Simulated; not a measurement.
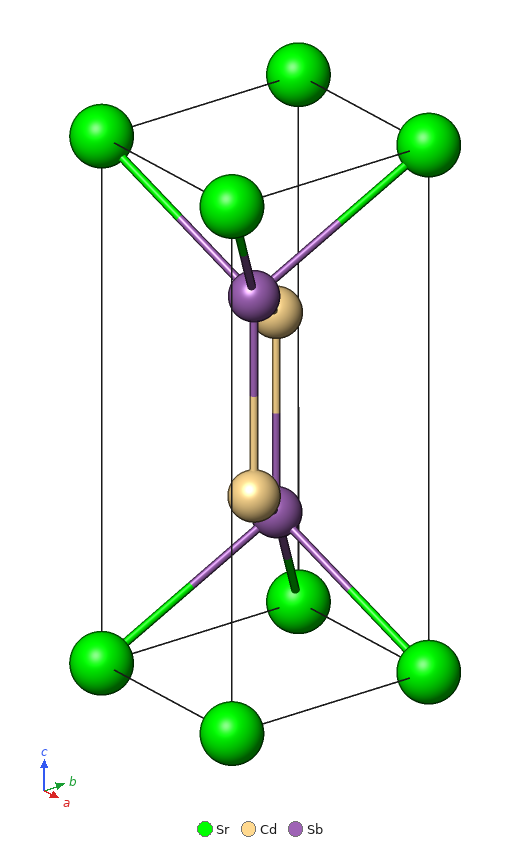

Ball-and-stick drawing of the structure, looking slightly off an axis. The edges of the conventional unit cell are marked.

The cell is given by a = 4.795 Å, b = 4.795 Å, c = 7.889 Å, α = 90.00°, β = 90.00°, γ = 120.00°.

Contacts drawn as bonds: Cd–Sb up to 3.67 Å, Sb–Sr up to 4.30 Å (cut-off distances).

Determine the stoichiometry.

Answer. SrCd$_{2}$Sb$_{2}$. The cell holds 1 Sr, 2 Cd, 2 Sb, counting shared atoms by their share.

Which of the 230 space groups is it?

Answer. P-3m1 (No. 164), with Sr on 1a, Cd on 2d and Sb on 2d.

What kind of network do the bonds form?

Answer. With all bonds counted the structure is a three-dimensional framework. Leaving out the bonds to Sr, what remains is CdSb layers parallel to (001).

Provenance: a structure as deposited in the Crystallography Open Database. Later steps of the study changed the cell or its atoms. The atoms were relaxed in a fixed cell with the program, DFT PBEsol, scalar-relativistic, plane waves, PAW.

Cost: the PBEsol relaxation behind this (5 atoms in its input) took 2.7 min of wall time on one thread of Arm Neoverse V1, with a peak memory of 0.76 GiB. The host was shared with other jobs. The program was a development build.
